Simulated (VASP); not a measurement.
# Sc₂BC₂: what the fields show

```xyz
10
Lattice="3.3259 0.0000 0.0000 0.0000 3.3259 0.0000 0.0000 0.0000 10.6741" Properties=species:S:1:pos:R:3 pbc="T T T"
Sc    0.0000    0.0000    6.9639
Sc    1.6629    1.6629    1.6268
Sc    0.0000    0.0000    3.7102
Sc    1.6629    1.6629    9.0473
C     0.0000    0.0000    9.1994
C     1.6629    1.6629    3.8623
C     0.0000    0.0000    1.4747
C     1.6629    1.6629    6.8118
B     0.0000    0.0000    0.0000
B     1.6629    1.6629    5.3370
```

Space group I4/mmm; not relaxed (largest force 0.5 eV/Å); computed pressure about −2 GPa in this cell.

Method: Kohn-Sham DFT of a periodic cell, PBEsol, VASP PAW PBE potentials, recommended in VASP 6.6.1.

In a PAW calculation such maps are meaningful between the atoms, not at the nuclei.

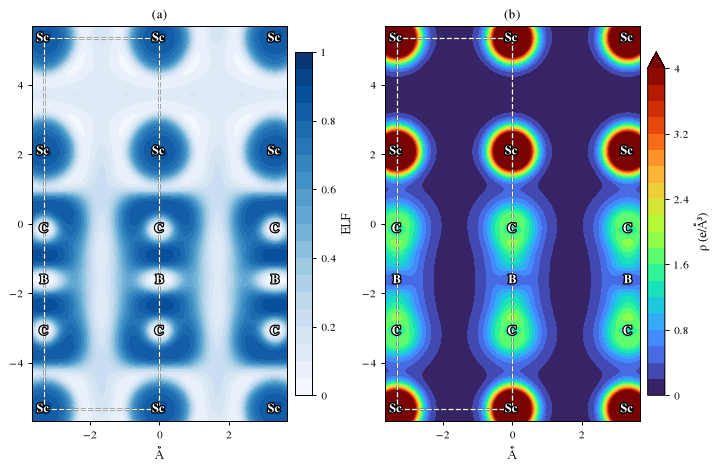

Figure 1. (a) electron localisation function; (b) valence pseudo-density on the (100) plane of the conventional cell.

> What do the fields say about this system?

Atoms in the plane: Sc, C and B.
B–C (1.47 Å): ρ at the midpoint is about 1.5 e/Å³; the ELF peaks at about 0.90 between the atoms.
Sc–C (2.24 Å): ρ is about 0.43 e/Å³ halfway; the ELF peaks at about 0.85 in the valence shell of C, 0.7 Å from its nucleus, and is about 0.25 at the midpoint.
Between the atoms the lowest density in this plane is 0.08 e/Å³.
The features right at Sc lie inside the PAW spheres, where the map follows smoothed inner orbitals and isn't to be read closely.

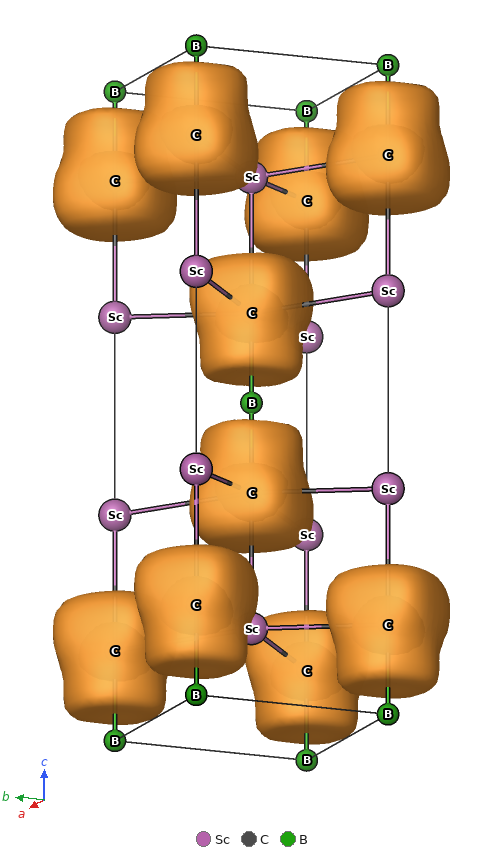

Figure 2. Isosurface of the ELF at 0.7 (orange), seen at an oblique angle. Core shells and regions of very low density are left out. Sticks mark near contacts.

> Describe the localisation domains.

At this value the surface marks out four regions on C in which the atom's valence shell and bonds are merged, counted in one cell of 10 atoms. Any copies at cell faces, edges or corners count once.

The PBEsol single point behind this (5 atoms in its input) took 5.5 min (wall time) on one MPI rank of Intel Xeon Platinum 8259CL (Skylake/Cascade Lake). The host was shared with other jobs.
